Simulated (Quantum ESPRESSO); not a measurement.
## Single-point calculation of CuPd (part 1 of 2)

The run: single-point calculation of CuPd (2 atoms in the cell). Method and program: Kohn-Sham DFT of a periodic cell, PBE, unnamed-code NC SR PBE, no spin polarisation (Quantum ESPRESSO 7.5).

The structure derives from an entry of the Crystallography Open Database.

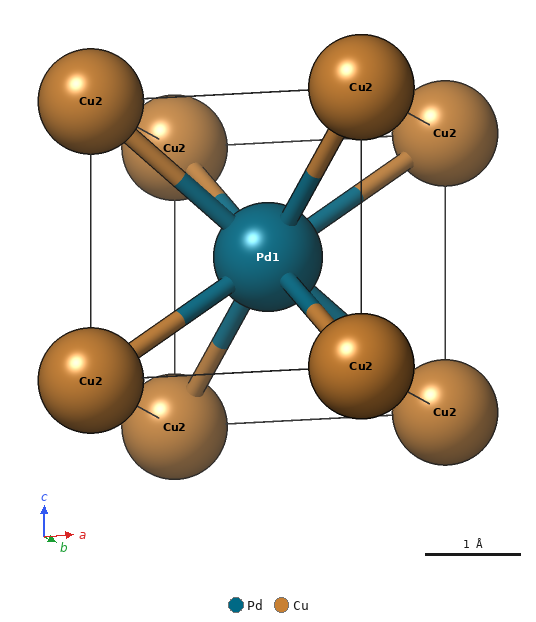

The input geometry (ball-and-stick view of the cell of the calculation, seen at an oblique angle; atoms are numbered from 1 in the order of the input). An atom can appear more than once, as a periodic image. Near neighbours in the periodic cell (some may lie outside the picture): Pd has 8 Cu at 2.59 Å; Cu has 8 Pd at 2.59 Å.

Input file
```
&CONTROL
  calculation = 'scf'
  prefix = 'pwscf'
  outdir = './tmp'
  pseudo_dir = './pseudo'
  tprnfor = .true.
  tstress = .true.
  disk_io = 'nowf'
/
&SYSTEM
  ibrav = 0
  nat = 2
  ntyp = 2
  ecutwfc = 92
  nbnd = 39
  occupations = 'smearing'
  smearing = 'mv'
  degauss = 0.00734986
/
&ELECTRONS
  conv_thr = 4d-10
  electron_maxstep = 120
  mixing_beta = 0.5
/
ATOMIC_SPECIES
Pd   106.4200 Pd.upf
Cu    63.5460 Cu.upf
CELL_PARAMETERS angstrom
   2.9880000000    0.0000000000    0.0000000000
   0.0000000000    2.9880000000    0.0000000000
   0.0000000000    0.0000000000    2.9880000000
ATOMIC_POSITIONS crystal
Pd     0.5000000000    0.5000000000    0.5000000000
Cu     0.0000000000    0.0000000000    0.0000000000
K_POINTS automatic
9 9 9 0 0 0
```

Launch command:
```bash
OMP_NUM_THREADS=1 pw.x -in pw.in > pw.out
```

The program's output
```
This program is part of the open-source Quantum ESPRESSO suite
     for quantum simulation of materials; please cite
         "P. Giannozzi et al., J. Phys.:Condens. Matter 21 395502 (2009);
         "P. Giannozzi et al., J. Phys.:Condens. Matter 29 465901 (2017);
         "P. Giannozzi et al., J. Chem. Phys. 152 154105 (2020);
          URL
     in publications or presentations arising from this work. More details at

     Message from routine setup:
     using ibrav=0 with symmetry is DISCOURAGED, use correct ibrav instead

     G-vector sticks info
     --------------------
     sticks:   dense  smooth     PW     G-vecs:    dense   smooth      PW
     Sum         941     941    277                21559    21559    3431

     Using Slab Decomposition

     bravais-lattice index     =            0
     lattice parameter (alat)  =       5.6465  a.u.
     unit-cell volume          =     180.0273 (a.u.)^3
     number of atoms/cell      =            2
     number of atomic types    =            2
     number of electrons       =        37.00
     number of Kohn-Sham states=           39
     kinetic-energy cutoff     =      92.0000  Ry
     charge density cutoff     =     368.0000  Ry
     scf convergence threshold =      4.0E-10
     mixing beta               =       0.5000
     number of iterations used =            8  plain     mixing
     Exchange-correlation= PBE
                           (   1   4   3   4   0   0   0)

     celldm(1)=   5.646502  celldm(2)=   0.000000  celldm(3)=   0.000000
     celldm(4)=   0.000000  celldm(5)=   0.000000  celldm(6)=   0.000000

     crystal axes: (cart. coord. in units of alat)
               a(1) = (   1.000000   0.000000   0.000000 )
               a(2) = (   0.000000   1.000000   0.000000 )
               a(3) = (   0.000000   0.000000   1.000000 )

     reciprocal axes: (cart. coord. in units 2 pi/alat)
               b(1) = (  1.000000  0.000000  0.000000 )
               b(2) = (  0.000000  1.000000  0.000000 )
               b(3) = (  0.000000  0.000000  1.000000 )

     PseudoPot. # 1 for Pd read from file:
     Pd.upf
     Pseudo is Norm-conserving + core correction, Zval = 18.0
    unnamed make-channels, of a published file: Generated using ONCVPSP code by D. R.
     Using radial grid of 1252 points,  7 beta functions with:
                l(1) =   0
                l(2) =   0
                l(3) =   1
                l(4) =   1
                l(5) =   2
                l(6) =   2
                l(7) =   3

     PseudoPot. # 2 for Cu read from file:
     Cu.upf
     Pseudo is Norm-conserving + core correction, Zval = 19.0
    unnamed make-channels, of a published file: Generated using ONCVPSP code by D. R.
     Using radial grid of 1492 points,  7 beta functions with:
                l(1) =   0
                l(2) =   0
                l(3) =   1
                l(4) =   1
                l(5) =   2
                l(6) =   2
                l(7) =   3

     atomic species   valence    mass     pseudopotential
     Pd               18.00   106.42000     Pd( 1.00)
     Cu               19.00    63.54600     Cu( 1.00)

     48 Sym. Ops., with inversion, found

   Cartesian axes

     site n.     atom                  positions (alat units)
         1        Pd     tau(   1) = (   0.5000000   0.5000000   0.5000000  )
         2        Cu     tau(   2) = (   0.0000000   0.0000000   0.0000000  )

     number of k points=    35  Marzari-Vanderbilt smearing, width (Ry)=  0.0073
                       cart. coord. in units 2pi/alat
        k(    1) = (   0.0000000   0.0000000   0.0000000), wk =   0.0027435
        k(    2) = (   0.0000000   0.0000000   0.1111111), wk =   0.0164609
        k(    3) = (   0.0000000   0.0000000   0.2222222), wk =   0.0164609
        k(    4) = (   0.0000000   0.0000000   0.3333333), wk =   0.0164609
        k(    5) = (   0.0000000   0.0000000   0.4444444), wk =   0.0164609
        k(    6) = (   0.0000000   0.1111111   0.1111111), wk =   0.0329218
        k(    7) = (   0.0000000   0.1111111   0.2222222), wk =   0.0658436
        k(    8) = (   0.0000000   0.1111111   0.3333333), wk =   0.0658436
        k(    9) = (   0.0000000   0.1111111   0.4444444), wk =   0.0658436
        k(   10) = (   0.0000000   0.2222222   0.2222222), wk =   0.0329218
        k(   11) = (   0.0000000   0.2222222   0.3333333), wk =   0.0658436
        k(   12) = (   0.0000000   0.2222222   0.4444444), wk =   0.0658436
        k(   13) = (   0.0000000   0.3333333   0.3333333), wk =   0.0329218
        k(   14) = (   0.0000000   0.3333333   0.4444444), wk =   0.0658436
        k(   15) = (   0.0000000   0.4444444   0.4444444), wk =   0.0329218
        k(   16) = (   0.1111111   0.1111111   0.1111111), wk =   0.0219479
        k(   17) = (   0.1111111   0.1111111   0.2222222), wk =   0.0658436
        k(   18) = (   0.1111111   0.1111111   0.3333333), wk =   0.0658436
        k(   19) = (   0.1111111   0.1111111   0.4444444), wk =   0.0658436
        k(   20) = (   0.1111111   0.2222222   0.2222222), wk =   0.0658436
        k(   21) = (   0.1111111   0.2222222   0.3333333), wk =   0.1316872
        k(   22) = (   0.1111111   0.2222222   0.4444444), wk =   0.1316872
        k(   23) = (   0.1111111   0.3333333   0.3333333), wk =   0.0658436
        k(   24) = (   0.1111111   0.3333333   0.4444444), wk =   0.1316872
        k(   25) = (   0.1111111   0.4444444   0.4444444), wk =   0.0658436
        k(   26) = (   0.2222222   0.2222222   0.2222222), wk =   0.0219479
        k(   27) = (   0.2222222   0.2222222   0.3333333), wk =   0.0658436
        k(   28) = (   0.2222222   0.2222222   0.4444444), wk =   0.0658436
        k(   29) = (   0.2222222   0.3333333   0.3333333), wk =   0.0658436
        k(   30) = (   0.2222222   0.3333333   0.4444444), wk =   0.1316872
        k(   31) = (   0.2222222   0.4444444   0.4444444), wk =   0.0658436
        k(   32) = (   0.3333333   0.3333333   0.3333333), wk =   0.0219479
        k(   33) = (   0.3333333   0.3333333   0.4444444), wk =   0.0658436
        k(   34) = (   0.3333333   0.4444444   0.4444444), wk =   0.0658436
        k(   35) = (   0.4444444   0.4444444   0.4444444), wk =   0.0219479

     Dense  grid:    21559 G-vectors     FFT dimensions: (  36,  36,  36)

     Initial potential from superposition of free atoms

     starting charge      36.9995, renormalised to      37.0000
     Starting wfcs are   19 randomized atomic wfcs +   20 random wfcs

     Self-consistent Calculation

     iteration #  1     ecut=    92.00 Ry     beta= 0.50
     Davidson diagonalization with overlap
     ethr =  1.00E-02,  avg # of iterations =  6.4

     total energy              =    -650.21585963 Ry
     estimated scf accuracy    <       0.57223132 Ry

     iteration #  2     ecut=    92.00 Ry     beta= 0.50
     Davidson diagonalization with overlap
     ethr =  1.55E-03,  avg # of iterations =  2.4

     total energy              =    -650.30852917 Ry
     estimated scf accuracy    <       0.56822395 Ry

     iteration #  3     ecut=    92.00 Ry     beta= 0.50
     Davidson diagonalization with overlap
     ethr =  1.54E-03,  avg # of iterations =  1.0

     total energy              =    -650.41073168 Ry
     estimated scf accuracy    <       0.14315637 Ry

     iteration #  4     ecut=    92.00 Ry     beta= 0.50
     Davidson diagonalization with overlap
     ethr =  3.87E-04,  avg # of iterations =  1.2

     total energy              =    -650.43053372 Ry
     estimated scf accuracy    <       0.00197194 Ry

     iteration #  5     ecut=    92.00 Ry     beta= 0.50
     Davidson diagonalization with overlap
     ethr =  5.33E-06,  avg # of iterations =  5.0

     total energy              =    -650.43091669 Ry
     estimated scf accuracy    <       0.00029148 Ry

     iteration #  6     ecut=    92.00 Ry     beta= 0.50
     Davidson diagonalization with overlap
     ethr =  7.88E-07,  avg # of iterations =  1.1

     total energy              =    -650.43097169 Ry
     estimated scf accuracy    <       0.00001547 Ry

     iteration #  7     ecut=    92.00 Ry     beta= 0.50
     Davidson diagonalization with overlap
     ethr =  4.18E-08,  avg # of iterations =  1.1

     total energy              =    -650.43097510 Ry
     estimated scf accuracy    <       0.00000696 Ry

     iteration #  8     ecut=    92.00 Ry     beta= 0.50
     Davidson diagonalization with overlap
     ethr =  1.88E-08,  avg # of iterations =  1.0

     total energy              =    -650.43097647 Ry
     estimated scf accuracy    <       0.00000027 Ry

     iteration #  9     ecut=    92.00 Ry     beta= 0.50
     Davidson diagonalization with overlap
     ethr =  7.27E-10,  avg # of iterations =  1.0

     total energy              =    -650.43097647 Ry
     estimated scf accuracy    <       0.00000005 Ry

     iteration # 10     ecut=    92.00 Ry     beta= 0.50
     Davidson diagonalization with overlap
     ethr =  1.48E-10,  avg # of iterations =  1.0

     total energy              =    -650.43097647 Ry
     estimated scf accuracy    <          3.3E-09 Ry

     iteration # 11     ecut=    92.00 Ry     beta= 0.50
     Davidson diagonalization with overlap
     ethr =  8.97E-12,  avg # of iterations =  1.0

     End of self-consistent calculation

          k = 0.0000 0.0000 0.0000 (  2721 PWs)   bands (ev):

   -93.4823 -65.5296 -50.8613 -50.8613 -50.8613 -31.2273 -31.2273 -31.2273
    10.4571  13.7236  13.7236  15.8097  15.8097  15.8097  17.1435  17.1435
    18.1038  18.1038  18.1038  27.1809  27.1809  27.1809  34.2110  34.2110
    35.2038  40.1340  40.1340  40.1340  47.4208  47.4208  47.8578  47.8578
    47.8578  49.3082  49.3082  49.3082  50.6798  58.7387  58.7387

          k = 0.0000 0.0000 0.1111 (  2681 PWs)   bands (ev):

   -93.4823 -65.5290 -50.8622 -50.8612 -50.8612 -31.2381 -31.2265 -31.2265
    10.6940  13.8177  13.8420  15.8080  15.8080  15.8713  17.0466  17.1819
    17.8906  17.8906  18.0360  25.8375  27.6609  27.6609  34.0446  34.5578
    36.5190  39.7601  40.1850  40.1850  44.4369  45.8957  45.8957  48.4316
    48.5080  50.1502  51.5779  51.5779  51.6254  58.1923  58.1923

          k = 0.0000 0.0000 0.2222 (  2677 PWs)   bands (ev):

   -93.4821 -65.5273 -50.8645 -50.8610 -50.8610 -31.2656 -31.2245 -31.2245
    11.3737  14.0883  14.1383  15.8184  15.8184  16.0482  16.7679  17.2877
    17.3887  17.3887  17.8435  23.3956  28.9541  28.9541  33.6230  34.5648
    39.1343  39.6619  39.6619  39.9024  41.3603  44.6441  44.6441  47.3316
    51.1775  51.3960  52.8776  54.1832  54.1832  56.4618  56.4618

          k = 0.0000 0.0000 0.3333 (  2693 PWs)   bands (ev):

   -93.4820 -65.5253 -50.8671 -50.8608 -50.8608 -31.2966 -31.2223 -31.2223
    12.3875  14.4223  14.4958  15.8800  15.8800  16.3128  16.3494  16.8357
    16.8357  17.4397  17.5610  21.1076  30.7958  30.7958  33.1545  34.5706
    37.7754  37.7754  38.6461  38.7030  44.2303  45.5014  45.5014  46.5283
    51.6798  53.1967  53.1967  53.8137  54.6963  56.9454  56.9454

          k = 0.0000 0.0000 0.4444 (  2698 PWs)   bands (ev):

   -93.4819 -65.5241 -50.8688 -50.8606 -50.8606 -31.3169 -31.2208 -31.2208
    13.4547  14.3798  14.9283  15.9086  16.0318  16.0318  16.3917  16.3917
    16.5881  17.2740  17.6081  19.5763  32.8596  32.9832  32.9832  34.7052
    35.3731  35.3731  37.0631  38.5069  46.1118  47.5916  47.5916  48.7478
    50.2905  50.2905  51.6394  53.6796  54.2937  58.2249  58.2249

          k = 0.0000 0.1111 0.1111 (  2680 PWs)   bands (ev):

   -93.4822 -65.5283 -50.8622 -50.8621 -50.8611 -31.2377 -31.2369 -31.2257
    10.9249  13.9125  13.9552  15.6923  15.7957  16.0451  17.0386  17.1544
    17.5673  17.6810  18.1169  26.1065  26.4155  28.1010  34.1290  35.5074
    37.0719  39.0826  39.9875  40.3259  44.3438  44.5592  44.8144  48.2450
    49.9484  49.9908  51.4983  52.6367  53.4497  56.4609  57.8496

          k = 0.0000 0.1111 0.2222 (  2697 PWs)   bands (ev):

   -93.4821 -65.5266 -50.8645 -50.8619 -50.8609 -31.2646 -31.2352 -31.2237
    11.5827  14.1490  14.2655  15.6127  15.7793  16.3027  16.8382  17.0387
    17.2040  17.2546  18.0345  23.7319  27.4056  29.3071  33.8134  35.9385
    37.5344  39.2624  39.9384  40.1319  43.0321  43.2733  44.1031  48.6849
    49.9910  51.7946  52.6365  54.3708  55.1572  55.3889  56.6084

          k = 0.0000 0.1111 0.3333 (  2695 PWs)   bands (ev):

   -93.4819 -65.5246 -50.8671 -50.8617 -50.8607 -31.2955 -31.2328 -31.2214
    12.5473  14.4092  14.6287  15.6160  15.7840  16.4495  16.5406  16.6716
    16.7617  17.4288  17.8061  21.3660  28.9078  31.0556  33.2989  35.2985
    36.5576  37.9265  38.3397  41.2987  43.7033  44.0023  45.3263  47.9359
    51.1427  52.3347  53.0545  54.2617  55.0381  56.3575  57.2677

          k = 0.0000 0.1111 0.4444 (  2690 PWs)   bands (ev):

   -93.4818 -65.5234 -50.8688 -50.8616 -50.8605 -31.3156 -31.2312 -31.2199
    13.5541  14.2975  14.9885  15.7064  15.7209  16.0747  16.4059  16.5130
    16.9494  17.5285  17.7021  19.6662  30.5002  32.4679  33.1496  34.0192
    35.5299  36.8989  37.6566  40.0658  44.6400  46.5088  47.9338  48.8399
    49.2211  51.1178  52.9064  54.0925  54.7522  57.1734  58.4184

          k = 0.0000 0.2222 0.2222 (  2682 PWs)   bands (ev):
```

The PBE single point behind this (2 atoms in its input) needed 49 s (wall time) on one thread of Arm Neoverse V2. The host was shared with other jobs.
